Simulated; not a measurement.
AlAs: single-point calculation

- system: AlAs (slab, 16 atoms in the cell)
- method: DFT PBE+D3(BJ), scalar-relativistic, plane waves, PAW, no spin polarisation

The structure derives from an entry of the Crystallography Open Database. It belongs to a series of runs on one base structure; here: the slab at its places in the relaxed adsorbed structure. Figures and captions count atoms from 1; the log counts them from 0 in places.

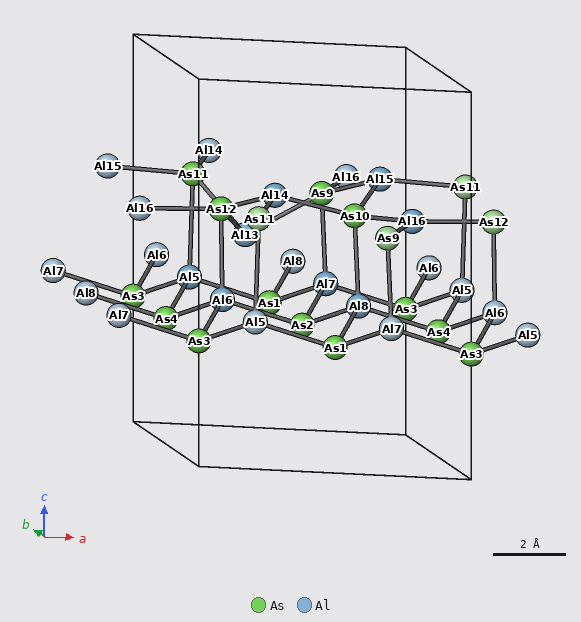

**Figure 1.** The structure as given in the input (ball-and-stick view of the cell of the calculation, with the vacuum cut short, seen slightly off an axis; neighbours outside the cell are drawn fainter; atoms are numbered from 1 in the order of the input). An atom can appear more than once, as a periodic image.

## Input
```yaml
crystal:
  lattice:
    - [8.0103882425, 0.0, 0.0]
    - [-4.0051941213, 6.9371997122, 0.0]
    - [0.0, 0.0, 25.9637841325]
  atoms:
    - { symbol: As, position: [0.5, 0.0, 0.3081214956] }
    - { symbol: As, position: [0.5, 0.5, 0.3081214956] }
    - { symbol: As, position: [0.0, 0.0, 0.3081214956] }
    - { symbol: As, position: [0.0, 0.5, 0.3081214956] }
    - { symbol: Al, position: [0.1666666667, 0.8333333333, 0.3396098497] }
    - { symbol: Al, position: [0.1666666667, 0.3333333333, 0.3396098497] }
    - { symbol: Al, position: [0.6666666667, 0.8333333333, 0.3396098497] }
    - { symbol: Al, position: [0.6666666667, 0.3333333333, 0.3396098497] }
    - { symbol: As, position: [0.6524516385, 0.8350428477, 0.4386065594] }
    - { symbol: As, position: [0.6547110755, 0.3454670599, 0.4381023721] }
    - { symbol: As, position: [0.1770483055, 0.8232356201, 0.4538469536] }
    - { symbol: As, position: [0.1652655064, 0.3478874165, 0.4386065967] }
    - { symbol: Al, position: [0.3317542956, 0.6685531424, 0.3968175482] }
    - { symbol: Al, position: [0.3201599192, 0.1711714728, 0.4644660962] }
    - { symbol: Al, position: [0.8291036351, 0.6800580867, 0.4644363396] }
    - { symbol: Al, position: [0.8253756588, 0.1749438352, 0.4428321336] }
basis:
  ecutwfc: 420
kpoints:
  mp_grid: { grid: [2, 2, 1] }
hamiltonian:
  xc: pbe
  dispersion: d3bj
scf:
  occupations: { method: gaussian, width: 0.05 }
output:
  forces: true
  eigenvalues: true
  write_density: true
  volumetric_format: npy
efield:
  axis: 3
  dipole_correction: true
  ramp_width: 0.04
```

Hardware: 4 threads of Intel Xeon (Granite Rapids), 32 GiB of memory available, shared host.

Run as:
```bash
dft run input.yaml --threads 4 --pin off --max-ram 10240MiB --backend cpu --events-out ev --progress --plain --runs-dir out
```

## Log
```
Engine: dft, x86_64-unknown-linux-gnu
Pseudopotentials: kind: paw
Pseudopotential: As, paw, valence charge 15, recommended cutoff 420 eV (normal), As.paw
Pseudopotential: Al, paw, valence charge 3, recommended cutoff 420 eV (normal), Al.paw
Functional definition: PBE
  parameter kappa = 0.804
  parameter beta = 0.06672455060314922
  exchange = pbe_x(kappa = kappa, mu = beta*pi^2/3)
  correlation = pbe_c(beta = beta)
Crystal: 16 atoms, lattice volume = 1442.799 Å³
Basis set: ecut = 420 eV, 28233 PW (Γ), exchange–correlation on 108×108×360 points (8 copies of the dense FFT grid, shifted against one another)
Bands: 88, of which v1, the nominal top of the filled ones, is band 72 counted from 1 (71 counted from 0)
Symmetry: 1 space group operations
Space group: P1 (ITA 1), of the structure as read, at distance tolerance 1.1e-4 Å
k-points: 4
Non-local potential: As, projectors of the file, l = 0: 2, l = 1: 2, l = 2: 3, l = 3: 1
Non-local potential: Al, projectors of the file, l = 0: 2, l = 1: 2, l = 2: 1
PAW form: soft (Blöchl's): semilocal exchange-correlation on the pseudo side does not see the compensation charge
PAW one-centre angular grid: As, 590 points (default); XC on 64 Gauss nodes
PAW one-centre angular grid: Al, 110 points (default); XC on 64 Gauss nodes
Initial density: superposition of atomic densities (neutral atoms: chi_scale 0, normalization atom), corrected by the library's trained network
Initial wavefunctions: pseudopotential atomic-orbital guess
Functional: x = pbe(κ = 0.804, μ = 0.2195149727645171), c = pbe(β = 0.06672455060314922)
SCF iter   1: F=—  HF=-43152.903242 eV  |F-HF|=—  |Δ(HF+E_count)|=         —  Δρ=1.85e-3  dr2=3.90e-1  ethr=1.77e-3  p=0.456 e·Å  D=5.71e-2 V/Å  ΔV_dip=-1.48 eV  dr2_dipole=6.89e-2  V_vac-E_F(+/−)=3.94/5.43 eV  ⟨swp⟩=8.5  Hψ=1515  notcnv=0  defer=7
efield: sawtooth ramp at fractional position 0.8663 (placed from the atoms, in the widest stretch of the axis that holds none; the zero of the levels goes with the place), width 0.0400; the density the first Hamiltonian is built on has a dipole p = 0.456 e·Å; the dipole correction subtracts the counter field D = 5.71e-2 V/Å, which shifts the + side's vacuum level by -1.48 eV against the − side's; the planar-averaged density in the ramp window peaks in size at 3.2e-7 e/Å³
preconditioner: auto → Resta (q_TF=auto, 1.858 Å⁻¹)  ε∞=2.1  [insulator: Δε(μ)=0.458 eV  Ē_g=7.542 eV  σ=0.050 eV  W_gap=1.00  n_scr=164 (ndim 8)  ℏωp=7.8 eV  f_vac=0.696  D(μ)=0.00/eV (n_scr^D=0)  ε∞_Penn≈2.1  vacuum switching on, ρ_ref=4.1e-3 e/Å³]
SCF iter   2: F=—  HF=-43152.943336 eV  |F-HF|=—  |Δ(HF+E_count)|=   4.01e-2  Δρ=2.26e-3  dr2=9.41e-1  ethr=2.71e-4  p=0.715 e·Å  D=8.96e-2 V/Å  ΔV_dip=-2.33 eV  dr2_dipole=2.72e-1  V_vac-E_F(+/−)=3.31/5.64 eV  ⟨swp⟩=3.0  Hψ=533  notcnv=0  defer=37  recentre
SCF iter   3: F=—  HF=-43152.853528 eV  |F-HF|=—  |Δ(HF+E_count)|=   8.98e-2  Δρ=9.48e-4  dr2=7.66e-2  ethr=2.71e-4  p=0.503 e·Å  D=6.31e-2 V/Å  ΔV_dip=-1.64 eV  dr2_dipole=1.34e-2  V_vac-E_F(+/−)=3.81/5.45 eV  ⟨swp⟩=3.8  Hψ=440  notcnv=0  defer=37
SCF iter   4: F=—  HF=-43152.843411 eV  |F-HF|=—  |Δ(HF+E_count)|=   1.01e-2  Δρ=3.45e-4  dr2=2.85e-3  ethr=5.32e-5  p=0.542 e·Å  D=6.80e-2 V/Å  ΔV_dip=-1.77 eV  dr2_dipole=5.51e-7  V_vac-E_F(+/−)=3.69/5.45 eV  ⟨swp⟩=2.0  Hψ=412  notcnv=0  defer=37
SCF iter   5: F=—  HF=-43152.844122 eV  |F-HF|=—  |Δ(HF+E_count)|=   7.11e-4  Δρ=1.29e-4  dr2=4.28e-4  ethr=1.98e-6  p=0.541 e·Å  D=6.78e-2 V/Å  ΔV_dip=-1.76 eV  dr2_dipole=3.11e-5  V_vac-E_F(+/−)=3.69/5.45 eV  ⟨swp⟩=2.2  Hψ=444  notcnv=0  defer=37
SCF iter   6: F=—  HF=-43152.844290 eV  |F-HF|=—  |Δ(HF+E_count)|=   1.68e-4  Δρ=5.21e-5  dr2=4.79e-5  ethr=2.97e-7  p=0.538 e·Å  D=6.74e-2 V/Å  ΔV_dip=-1.75 eV  dr2_dipole=6.45e-7  V_vac-E_F(+/−)=3.70/5.45 eV  ⟨swp⟩=2.0  Hψ=402  notcnv=0  defer=37
SCF iter   7: F=—  HF=-43152.844395 eV  |F-HF|=—  |Δ(HF+E_count)|=   1.05e-4  Δρ=1.85e-5  dr2=7.69e-6  ethr=3.33e-8  p=0.536 e·Å  D=6.73e-2 V/Å  ΔV_dip=-1.75 eV  dr2_dipole=9.00e-8  V_vac-E_F(+/−)=3.70/5.45 eV  ⟨swp⟩=2.0  Hψ=438  notcnv=0  defer=37
SCF iter   8: F=—  HF=-43152.844400 eV  |F-HF|=—  |Δ(HF+E_count)|=   4.95e-6  Δρ=4.90e-6  dr2=4.77e-7  ethr=5.34e-9  p=0.536 e·Å  D=6.73e-2 V/Å  ΔV_dip=-1.75 eV  dr2_dipole=9.45e-11  V_vac-E_F(+/−)=3.70/5.45 eV  ⟨swp⟩=2.0  Hψ=601  notcnv=0  defer=37
SCF iter   9: F=-43152.844400 eV  HF=-43152.844400 eV  |F-HF|=7.14e-8  |Δ(HF+E_count)|=   4.52e-7  Δρ=1.58e-6  dr2=4.90e-8  ethr=6.94e-11  p=0.536 e·Å  D=6.73e-2 V/Å  ΔV_dip=-1.75 eV  dr2_dipole=6.40e-10  V_vac-E_F(+/−)=3.70/5.45 eV  ⟨swp⟩=18.2  Hψ=2019  notcnv=0
SCF 1 converged in 9 iterations: F = -43152.844400 eV  dr2 = 4.90e-8
  greatest PAW one-centre occupation: 0.999 electrons in one spin orbital (limit 2), on the As atom at site 0 (counted from 0), in its partial waves of l = 2
```

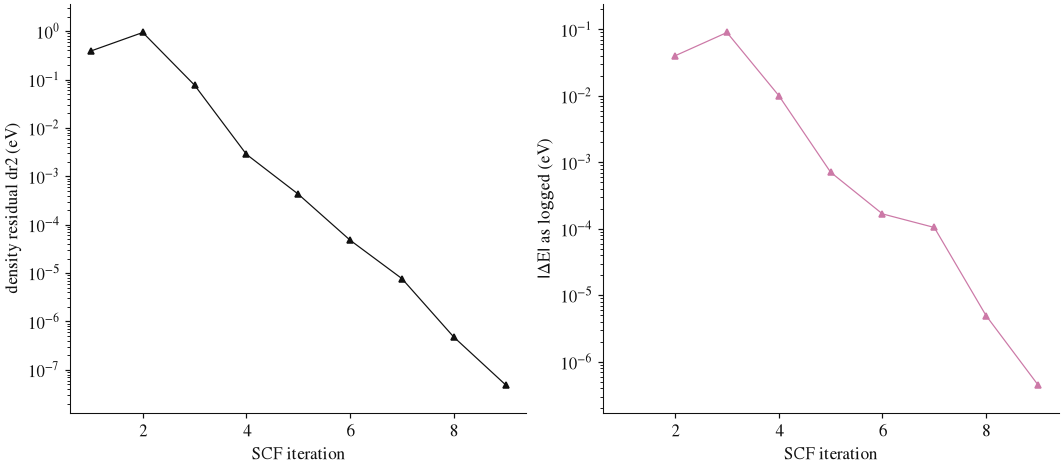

**Figure 2.** Convergence of the self-consistent field: density residual dr2 and size of the energy change against the SCF iteration. The residual comes down, with one marked jump up, by a factor of about 2.5, at step 2.

```
SCF converged after 9 iterations
Free energy (F): -43152.844400 eV
Harris-Foulkes:  -43152.844400 eV  (|F-HF|=7.14e-8)
Internal energy: -43152.844400 eV  (E = F + TS)
E sigma→0 (E₀):  -43152.844400 eV
Entropy (-TS):   -0.000000 eV (-0.000 meV/atom)
Fermi energy:    -1.697728 eV
Dipole field:    D = 0.067273 V/Å  (p = 0.536393 e·Å, saw-weighted, corrected)
Work function:   Φ+ = 3.6985 eV   Φ− = 5.4451 eV
Levels:          The Fermi level and band energies are counted from a zero that moves with the ramp; work functions are not
--- Per-component energies (eV) ---
  E_band       = -3342.894110
  E_kinetic    = 1001.873804
  E_local      = -102597.662570  (includes V_loc(G=0)·N_el)
  E_nonlocal   = -5281.275759
  E_hartree    = 51281.518107
  E_xc         = -945.136093
  E_vxc        = -856.696667  (∫ρ·V_xc dr)
  E_paw        = -18421.090957  (= ΣΔE_a)
  E_vpaw       = 1825.685840  (= ΣTr[D̂ρ^β])
  E_aug_tail   = 0.000047  (compensation charges beyond the density's cutoff)
  E_efield     = 0.018042  (sawtooth field / dipole correction)
  E_vefield    = 2.168059  (∫n·V_field dr)
  E_ewald      = 31812.365257
  E_disp       = -3.454277  (pairwise vdW)
  E_smearing   = -0.000000  (= −TS)
  E_closure    = 0.000000  (closes the sum)
  Σ components = -43152.844400   (vs F -43152.844400, Δ=0.00e0)
--- Forces (eV/Å), atoms counted from 1 ---
  atom   1  As     0.05811721    -0.40474955     0.54618702
  atom   2  As    -0.44404583     0.25646734     0.26072920
  atom   3  As     0.09718962    -0.05609606    -0.08237847
  atom   4  As     0.37928312     0.15151834     0.54607690
  atom   5  Al    -0.94602597     0.54596528    -0.14712321
  atom   6  Al     0.21290170    -1.01526873    -0.64215532
  atom   7  Al     0.98877708     0.32483500    -0.64463172
  atom   8  Al    -0.24153186     0.13988807    -0.02274131
  atom   9  As     0.02711298    -0.14794769     0.61090488
  atom  10  As    -0.28451878     0.16510535     0.38556105
  atom  11  As    -0.40595792     0.23340493     0.14396878
  atom  12  As     0.14169849     0.04887077     0.61062900
  atom  13  Al    -0.24345418     0.13981475     0.25950347
  atom  14  Al    -0.01572084    -0.62380230    -0.87244310
  atom  15  Al     0.53212904     0.32559726    -0.87213426
  atom  16  Al     0.14407169    -0.08361645    -0.08004471
  max |Σ_I F_I| component: 9.18e-5 eV/Å
--- Band table (eV) ---
  k-point 0: bands = ["-37.2658", "-37.2607", "-37.2589", "-37.2337", "-37.2262", "-36.9889", "-36.9881", "-36.9841", "-36.9834", "-36.9389", "-36.9382", "-36.9133", "-36.9123", "-36.9026", "-36.9019", "-36.8768", "-36.8742", "-36.8207", "-36.7995", "-36.7836", "-36.3140", "-36.3133", "-36.3000", "-36.2991", "-36.2948", "-36.2941", "-36.2402", "-36.2395", "-36.2327", "-36.2319", "-36.0663", "-36.0573", "-36.0481", "-35.9981", "-35.9900", "-35.6389", "-35.6274", "-35.6259", "-35.6146", "-35.6074", "-13.9738", "-12.9741", "-12.8271", "-12.5866", "-12.3713", "-11.6664", "-11.5477", "-11.1810", "-8.4081", "-8.1156", "-7.8559", "-7.0502", "-6.9706", "-6.9539", "-5.9317", "-4.9326", "-4.7975", "-4.4753", "-4.4433", "-4.0151", "-3.8200", "-3.6749", "-3.3183", "-3.1386", "-3.0700", "-2.9184", "-2.8340", "-2.8307", "-2.6516", "-2.2415", "-1.8750", "-1.8744", "-1.5255", "-1.1853", "-0.9244", "-0.5683", "-0.1952", "-0.0854", "0.0972", "0.3522", "0.5302", "1.0657", "1.1058", "1.1972", "1.4532", "1.5865", "1.8442", "1.8795"]
  k-point 1: bands = ["-37.2658", "-37.2607", "-37.2589", "-37.2337", "-37.2262", "-36.9888", "-36.9883", "-36.9841", "-36.9835", "-36.9389", "-36.9383", "-36.9132", "-36.9125", "-36.9025", "-36.9019", "-36.8768", "-36.8742", "-36.8207", "-36.7995", "-36.7836", "-36.3140", "-36.3134", "-36.2999", "-36.2993", "-36.2947", "-36.2941", "-36.2401", "-36.2396", "-36.2325", "-36.2320", "-36.0663", "-36.0573", "-36.0481", "-35.9981", "-35.9900", "-35.6389", "-35.6274", "-35.6259", "-35.6146", "-35.6074", "-13.6347", "-13.3555", "-12.9459", "-12.4689", "-12.1958", "-12.1067", "-11.5708", "-11.2694", "-7.9071", "-7.6840", "-7.1223", "-6.6338", "-6.5693", "-6.1943", "-5.9146", "-5.6166", "-5.4507", "-5.1206", "-4.6371", "-4.5861", "-4.4750", "-4.2611", "-4.2054", "-4.0428", "-3.7760", "-3.0862", "-2.7863", "-2.7448", "-2.6679", "-2.4292", "-2.2673", "-1.9267", "-1.2536", "-0.9833", "-0.5031", "-0.2945", "0.2036", "0.6605", "1.2092", "1.3955", "1.5065", "1.6735", "1.8088", "1.9904", "2.1109", "2.3936", "2.5560", "2.6402"]
  k-point 2: bands = ["-37.2658", "-37.2607", "-37.2589", "-37.2337", "-37.2262", "-36.9888", "-36.9883", "-36.9841", "-36.9835", "-36.9389", "-36.9382", "-36.9132", "-36.9125", "-36.9026", "-36.9019", "-36.8768", "-36.8742", "-36.8207", "-36.7995", "-36.7836", "-36.3140", "-36.3134", "-36.2999", "-36.2993", "-36.2947", "-36.2941", "-36.2401", "-36.2396", "-36.2325", "-36.2320", "-36.0663", "-36.0573", "-36.0481", "-35.9981", "-35.9900", "-35.6389", "-35.6274", "-35.6259", "-35.6146", "-35.6074", "-13.6346", "-13.3558", "-12.9457", "-12.4690", "-12.1962", "-12.1061", "-11.5709", "-11.2693", "-7.9073", "-7.6836", "-7.1232", "-6.6334", "-6.5692", "-6.1940", "-5.9145", "-5.6170", "-5.4508", "-5.1200", "-4.6365", "-4.5871", "-4.4755", "-4.2609", "-4.2051", "-4.0431", "-3.7756", "-3.0862", "-2.7869", "-2.7444", "-2.6679", "-2.4290", "-2.2670", "-1.9265", "-1.2547", "-0.9826", "-0.5041", "-0.2945", "0.2037", "0.6611", "1.2079", "1.3956", "1.5059", "1.6731", "1.8095", "1.9916", "2.1115", "2.3939", "2.5561", "2.6408"]
  k-point 3: bands = ["-37.2658", "-37.2607", "-37.2589", "-37.2337", "-37.2262", "-36.9889", "-36.9881", "-36.9841", "-36.9834", "-36.9389", "-36.9382", "-36.9133", "-36.9123", "-36.9026", "-36.9019", "-36.8768", "-36.8742", "-36.8207", "-36.7995", "-36.7836", "-36.3140", "-36.3133", "-36.3000", "-36.2991", "-36.2948", "-36.2941", "-36.2402", "-36.2395", "-36.2327", "-36.2319", "-36.0663", "-36.0573", "-36.0481", "-35.9981", "-35.9900", "-35.6389", "-35.6274", "-35.6259", "-35.6146", "-35.6074", "-13.5594", "-13.4875", "-12.8503", "-12.5178", "-12.2643", "-11.9507", "-11.6716", "-11.2451", "-8.0075", "-7.5058", "-6.9606", "-6.7501", "-6.5933", "-6.5652", "-5.7364", "-5.6516", "-5.5068", "-5.0855", "-4.5951", "-4.5051", "-4.4301", "-4.2803", "-4.1313", "-3.8120", "-3.7387", "-3.3792", "-2.8720", "-2.8504", "-2.4308", "-2.4297", "-2.3117", "-1.9390", "-1.0001", "-0.9815", "-0.8401", "-0.1636", "0.1321", "0.5236", "1.0555", "1.1608", "1.6524", "1.6605", "1.9717", "2.1261", "2.2411", "2.4879", "2.5398", "2.6963"]
```

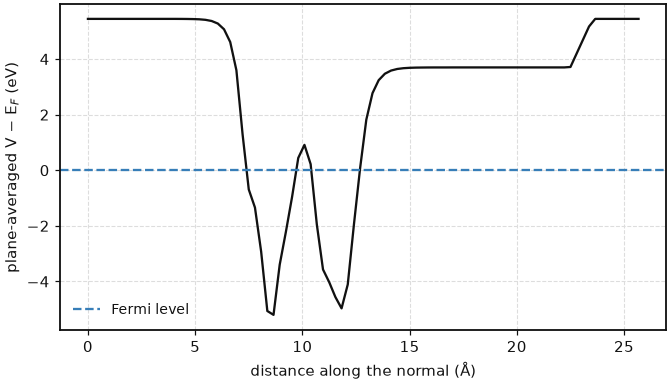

**Figure 3.** Plane average of the electrostatic potential energy of an electron across the cell, from the Fermi level. The vacuum level lies 3.70 eV above the Fermi level on the upper side and 5.45 eV on the lower.

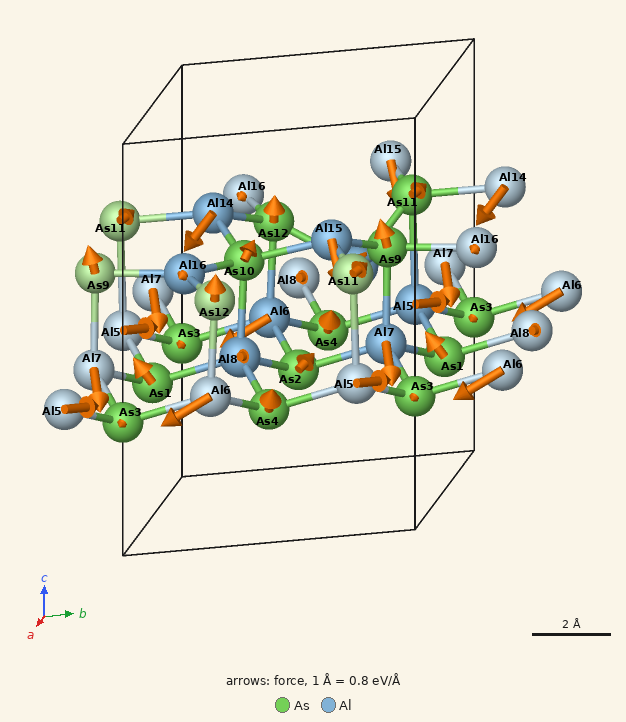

**Figure 4.** Forces on the atoms as orange arrows (ball-and-stick view of the cell of the calculation, with the vacuum cut short, seen slightly off an axis; neighbours outside the cell are drawn fainter; atoms are numbered from 1 in the order of the input). The largest act on Al6, Al7 (1.22 eV/Å); Al5 (1.10 eV/Å); Al14, Al15 (1.07 eV/Å); As1, As4 (0.68 eV/Å), among others. The geometry is not a stationary point of this energy.

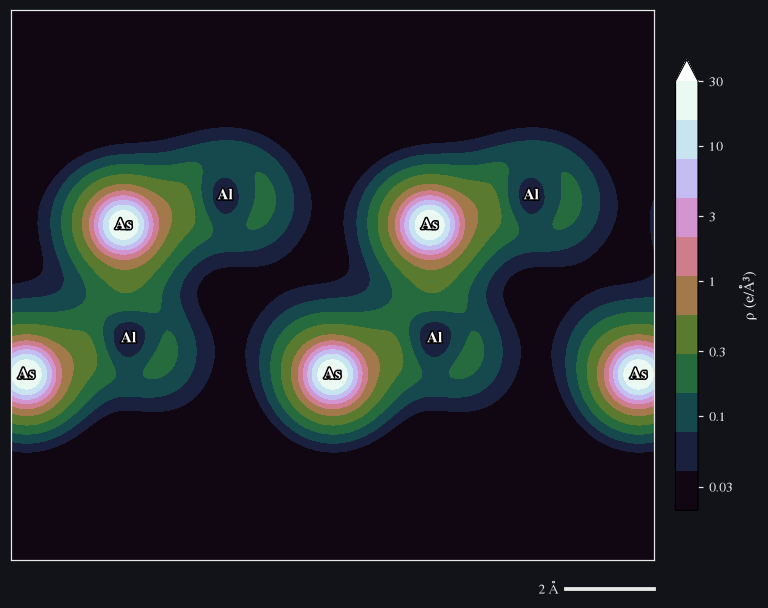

**Figure 5.** Valence pseudo-density on the (110) plane of the calculation cell, a cut from vacuum to vacuum. Al–As (2.40 Å): the density is about 0.51 e/Å³ at the midpoint. Al–As (2.45 Å): ρ is about 0.47 e/Å³ halfway. Al–As (2.57 Å): ρ is about 0.36 e/Å³ halfway. The density dies away to nearly zero in the vacuum. The fields are those of the smooth PAW valence density.

## Key numbers

```json
{"quantity": "outcome", "value": "converged"}
{"quantity": "electrons treated", "value": "144"}
{"quantity": "free energy", "value": "−43152.8444 eV"}
{"quantity": "vacuum level above the Fermi level, top face", "value": "3.70 eV"}
{"quantity": "vacuum level above the Fermi level, bottom face", "value": "5.45 eV"}
{"quantity": "Fermi energy", "value": "−1.698 eV"}
{"quantity": "gap on the k-point mesh", "value": "0.35 eV"}
{"quantity": "vacuum level above the Fermi level (upper face)", "value": "3.70 eV"}
{"quantity": "largest force (length of the vector)", "value": "1.224 eV/Å"}
{"quantity": "wall time", "value": "5.9 s (CPU time 22 s)"}
{"quantity": "peak memory", "value": "2.8 GiB"}
```
